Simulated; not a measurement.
System: SnSb, space group Fm-3m (No. 225).

Input of the run:
```
crystal:
  lattice:
    - [0.0, 3.0964949886, 3.0964949886]
    - [3.0964949886, 0.0, 3.0964949886]
    - [3.0964949886, 3.0964949886, 0.0]
  atoms:
    - { symbol: Sn, position: [0.0, 0.0, 0.0] }
    - { symbol: Sb, position: [0.5, 0.5, 0.5] }
basis:
  ecutwfc: 420
  ecutrho_ratio: 4
kpoints:
  mp_grid: { grid: [10, 10, 10] }
hamiltonian:
  xc: pbe
scf:
  occupations: { method: methfessel_paxton, width: 0.2 }
output: {}
phonons:
  supercell: [2, 2, 2]
  qpath:
    path:
      - [[0.0, 0.0, 0.0], [0.5, 0.0, 0.5], [0.625, 0.25, 0.625]]
      - [[0.375, 0.375, 0.75], [0.0, 0.0, 0.0], [0.5, 0.5, 0.5], [0.5, 0.25, 0.75], [0.5, 0.0, 0.5]]
    npoints: 6
  electrical_resistivity: { mesh: [20, 20, 20], temperatures: [50, 100, 200, 300, 500] }
  superconductivity: { mesh: [20, 20, 20], eliashberg_equations: false }
```

Launched with:
```bash
dft run input.yaml --threads 8 --pin off --max-ram 15360MiB --backend cpu --events-out ev --progress --plain --runs-dir out
```

How it was computed, with an electronic-structure code: plane-wave density functional theory, PAW datasets, Methfessel-Paxton smearing 0.2 eV: electron-phonon coupling from a displaced supercell and closed forms of the transition temperature against the Coulomb pseudopotential; spin fluctuations left out. Level: PBE, no spin polarisation.

- PAW set: soft_2
- wave cutoff: 420 eV
- k mesh: 10×10×10
- supercell: (2, 2, 2)
- fine mesh: 20×20×20

Predict the Tc by McMillan against Coulomb pseudopotential μ*. The Coulomb pseudopotential μ* takes the values 0.08, 0.10, 0.12, 0.13, 0.14, 0.16, 0.20.

The Tc by McMillan falls from 4.68 K at Coulomb pseudopotential μ* 0.08 to 1.41 K at 0.20. The electron-phonon coupling λ is 0.717. The logarithmic mean phonon energy is 9.41 meV. The density of states at the Fermi level, per spin, is 0.474 1/eV/cell.

```json
{"Coulomb pseudopotential μ*": "0.08", "Tc by McMillan (K)": "4.68"}
{"Coulomb pseudopotential μ*": "0.10", "Tc by McMillan (K)": "4.03"}
{"Coulomb pseudopotential μ*": "0.12", "Tc by McMillan (K)": "3.42"}
{"Coulomb pseudopotential μ*": "0.13", "Tc by McMillan (K)": "3.12"}
{"Coulomb pseudopotential μ*": "0.14", "Tc by McMillan (K)": "2.84"}
{"Coulomb pseudopotential μ*": "0.16", "Tc by McMillan (K)": "2.31"}
{"Coulomb pseudopotential μ*": "0.20", "Tc by McMillan (K)": "1.41"}
```

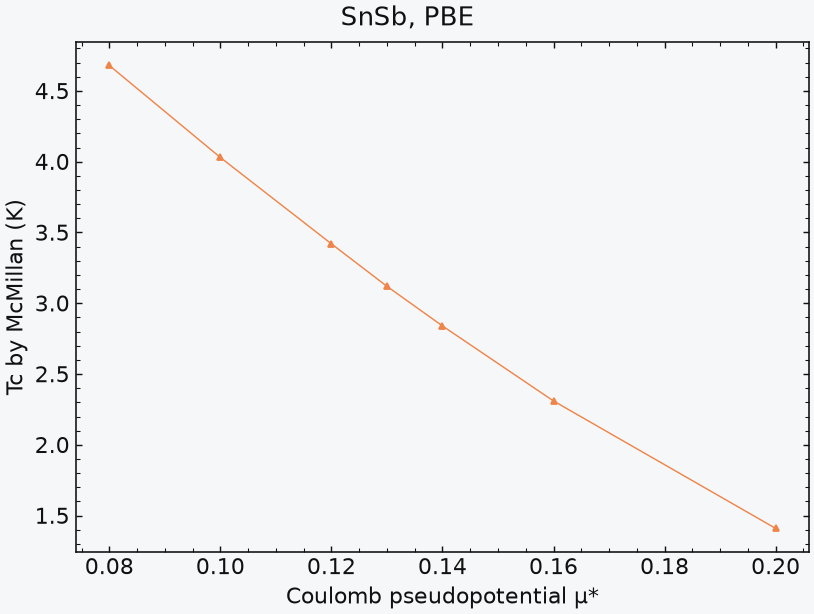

Limits of the calculation: no spin-orbit coupling, which matters for these elements; not converged in the fine mesh; small supercell, couplings not converged in it.

The PBE phonon run behind this took 2.6 min of wall time on 8 threads of Intel Xeon at 2.5 GHz (Skylake/Cascade Lake), with a peak memory of 3.3 GiB. The host was shared with other jobs. The program was a development build.
